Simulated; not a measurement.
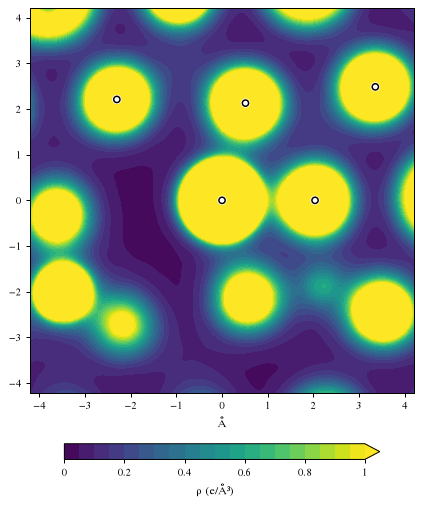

A point defect in BaTiO3, in a 40-site supercell (relaxed): valence pseudo-density, on a plane through the defect site (centre) and two of its neighbours; periodic copies of the defect may show near the edges. Circles mark nuclei.

Host space group P4mm; k mesh 2×2×2, Gaussian smearing of 0.05 eV; spin-polarised. Periodic copies of the defect are only 8.0 Å apart, so its states may overlap. The defect started at one place with small seeded moments; other sites and spin states weren't tried.

All numbers below come from DFT PBE, scalar-relativistic, plane waves, PAW.

> Which defect is it: interstitial H, interstitial Li or Hf on a barium site?

Hf on a barium site: the site holds an atom whose density differs from that of its host twins. Counted by group (filled d shells left out), the cell holds 2 valence electrons more than the perfect one, and no moment.

Run times: 3.7 min (neutral defect) and 5.8 s (perfect supercell), on 4 threads of Intel(R) Xeon(R) Platinum 8488C (Sapphire Rapids), on a shared host.
